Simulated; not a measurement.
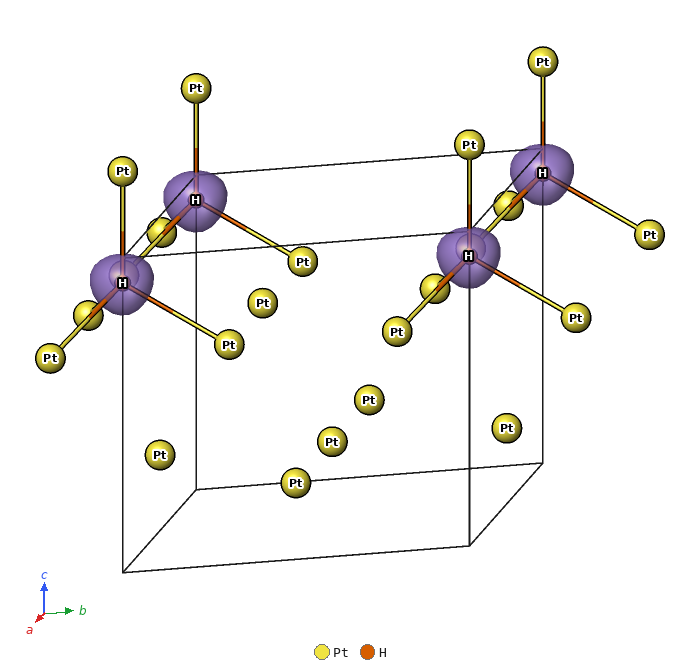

The picture shows: HPt8. Isosurface of the electron localisation function at 0.65 (purple), seen slightly off an axis. Core shells and regions of very low density are left out. Sticks mark near contacts.

Space group P3m1; a cell that goes back to a database of computed crystals (as listed there, or changed since), not necessarily the ambient phase; computed without spin polarisation.

Computed with DFT PBE, scalar-relativistic, plane waves, PAW.

Core electrons are frozen (PAW), and the valence fields are smoothed inside the atomic spheres.

### Where are the electrons localised?

At this value the surface marks out one region around a hydrogen nucleus, counted in one cell of 9 atoms. Regions shared between cells count once. Along the contacts the grid gives the following. Pt–H (1.74 Å): the ELF climbs to about 0.95 towards the hydrogen. Pt–H (1.87 Å): the ELF climbs to about 0.95 towards the hydrogen.

### Metal or insulator at this level of theory?

It is gapless in this calculation (a metal or semimetal).

The PBE cell relaxation behind this (9 atoms in its input) took 1.9 min on 2 threads of Arm Neoverse V1, with a peak memory of 0.59 GiB. Command: `dft run input.yaml --threads 2 --pin off --max-ram 5120MiB --backend cpu --events-out ev --progress --plain --runs-dir out`. The host was shared, so the time is rough. The program was a development build.
